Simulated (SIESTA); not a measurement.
# NdAs: 7 runs along one coordinate

System: NdAs (P4/mmm, 2 atoms in the cell).
Method: Kohn-Sham DFT of a periodic cell, PBE, PseudoDojo 0.4 standard with PseudoDojo 3+ lanthanides (4f in the core), converted to PSML, spin-polarised (SIESTA 5.4.2).

The 7 runs differ only in the geometry, by an even scaling of the cell at fixed fractional positions. The structure derives from a Materials Project entry.

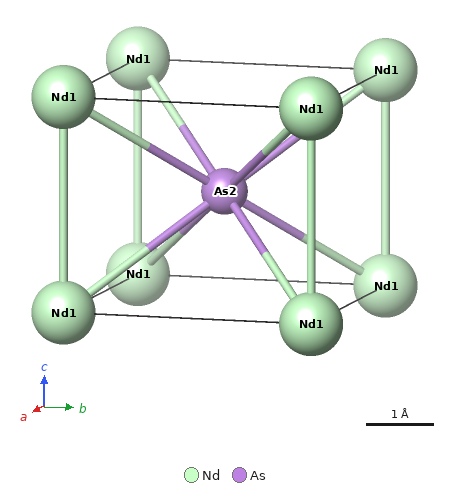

Figure 1. The structure of run 4 (ball-and-stick view of the cell of the calculation, seen slightly off an axis; atoms are numbered from 1 in the order of the input).

**Input of run 4**
```
SystemName                      NdAs
SystemLabel                     NdAs
NumberOfSpecies                 2
NumberOfAtoms                   2
%block ChemicalSpeciesLabel
  1  60 Nd
  2  33 As
%endblock ChemicalSpeciesLabel

UseStructFile                   true

%block kgrid.MonkhorstPack
    7   0   0  0.0
    0   7   0  0.0
    0   0   8  0.0
%endblock kgrid.MonkhorstPack
XC.Functional                   GGA
XC.Authors                      PBE
PAO.BasisSize                   DZP
PAO.EnergyShift                 0.003 Ry
Mesh.Cutoff                     800 Ry
Spin                            polarized
%block DM.InitSpin
    1   3.000
    2   0.000
%endblock DM.InitSpin
OccupationFunction              FD
ElectronicTemperature           0.05 eV
MaxSCFIterations                200
SCF.MustConverge                false
SCF.Mixer.Method                Pulay
SCF.Mixer.Weight                0.1
SCF.Mixer.History               10
SCF.DM.Tolerance                5.0e-05
SCF.H.Tolerance                 1.0e-03 eV
WriteForces                     true
Charge.Mulliken                 end
Charge.Hirshfeld                end
Charge.Voronoi                  end
SaveRho                         true
SaveElectrostaticPotential      true
%block SyntheticAtoms
  1
  6 6 5 5
  2.0 0.0 1.0 0.0
%endblock SyntheticAtoms
%block PAO.Basis
  Nd 5
  n=5 0 2
    3.944 0.000
  n=6 0 2
    9.500 0.000
  n=5 1 2
    4.677 0.000
  n=6 1 1
    9.500
  n=5 2 2
    8.412 0.000
  As 4
  n=4 0 2
    5.512 0.000
  n=4 1 2
    7.356 0.000
  n=3 2 2
    2.890 0.000
  n=4 2 1
    7.356
%endblock PAO.Basis
```

**File NdAs.STRUCT_IN of run 4**
```
   3.8838100000     0.0000000000     0.0000000000
   0.0000000000     3.8838100000     0.0000000000
   0.0000000000     0.0000000000     3.2766250000
2
1  60    0.0000000000     0.0000000000     0.0000000000
2  33    0.5000000000     0.5000000000     0.5000000000
```

Command:
```bash
siesta < NdAs.fdf > NdAs.out 2>&1
```

Lattice vectors (Å) and fractional positions of run 4:
```
   3.883810    0.000000    0.000000
   0.000000    3.883810    0.000000
   0.000000    0.000000    3.276625
Nd  0.000000  0.000000  0.000000
As  0.500000  0.500000  0.500000
```

Run 6 has the same physical settings and fractional positions; its lattice vectors (Å) are:
```
   3.934919    0.000000    0.000000
   0.000000    3.934919    0.000000
   0.000000    0.000000    3.319743
```

**Results, with one run withheld**

| run | volume per atom (Å³) | free energy per atom, from the lowest run given (meV) | pressure (GPa) |
| --- | --- | --- | --- |
| 1 | 23.230 | 26.12 | 5.52 |
| 2 | 23.724 | 11.97 | 3.70 |
| 3 | 24.218 | 3.40 | 1.89 |
| 4 | 24.712 | 0.00 | 0.39 |
| 5 | 25.207 | 0.87 | −0.92 |
| 6 | 25.701 | ? | ? |
| 7 | 26.195 | 14.06 | −3.26 |

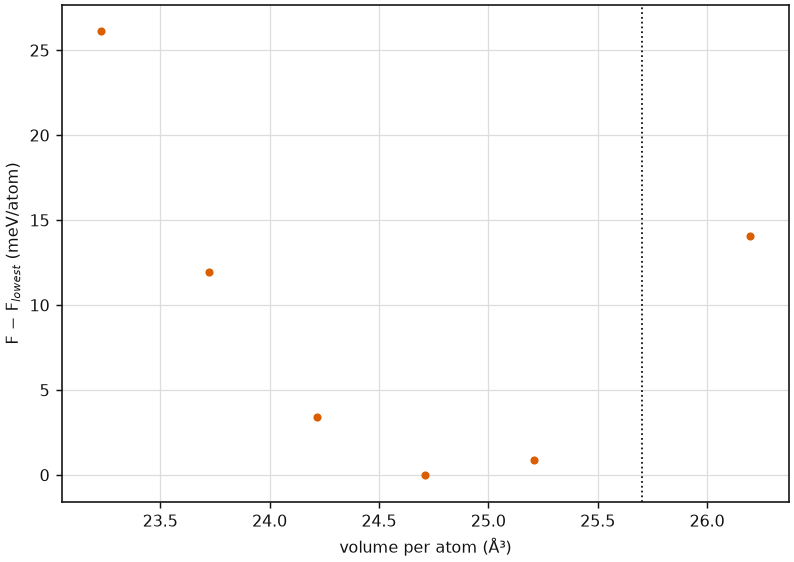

Figure 2. Free energy per atom of the runs given; the dotted line marks run 6.

Estimate the energy of run 6 from the others.

A cubic polynomial in V^(−2/3) (the Birch–Murnaghan form), fitted to the 6 runs given, misses them by at most 0.05 meV per atom. With x = V^(−2/3) − 0.11850 Å⁻², it reads F = 0.78639 + 1885.7 x + 8.9679e+05 x² + 4.5479e+06 x³ (meV per atom). At run 6 it gives 5.75 meV per atom, and the run itself gives 5.65. The slope of the fit gives a pressure −dF/dV of −2.16 GPa there, and the run prints −2.15 GPa. The fit has its minimum at 24.847 Å³ per atom, where V d²F/dV² gives 69.8 GPa. Cell shape and fractional positions are held, so this is the stiffness under even scaling; the relaxed bulk modulus wasn't computed.

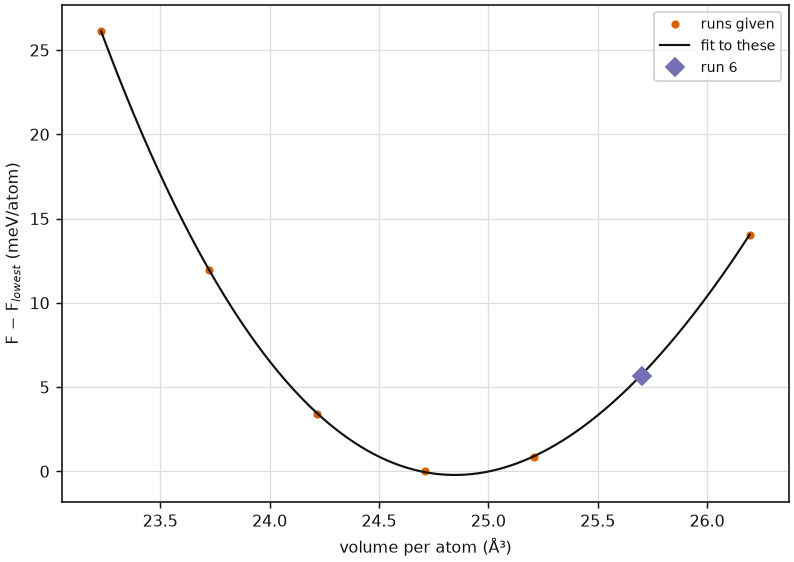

Figure 3. The fit and the withheld run.

**Some lines of the output (run 6)**
```
[...]
outcell: Cell volume (Ang**3)        :     51.4015
stepf: Fermi-Dirac step function
siesta: Etot    =     -3927.135264
siesta: FreeEng =     -3927.145922
        iscf     Eharris(eV)        E_KS(eV)     FreeEng(eV)     dDmax    Ef(eV) dHmax(eV)
siesta: E_KS(eV) =            -3927.6924
siesta: E_KS - E_eggbox =     -3927.6924
siesta: Etot    =     -3927.692381
siesta: FreeEng =     -3927.700082
siesta:         Fermi =      -4.999494
siesta: Cell volume =         51.401528 Ang**3
    Orbital volume contribution        =           3.236814 eV
```

Notes: Points of doubt noted for this run: mulliken charges of long orbitals; trivalent lanthanide file without f moment. With a small basis of atomic orbitals these values can differ much from converged plane-wave results.

Time and hardware: 7 timed runs behind this (PBE single point; inputs of 2 atoms) took 4.9 to 8.1 min of wall time each (median 5.9 min), on one thread of Intel Xeon at 2.7 GHz. The hosts were shared, so the times are rough.
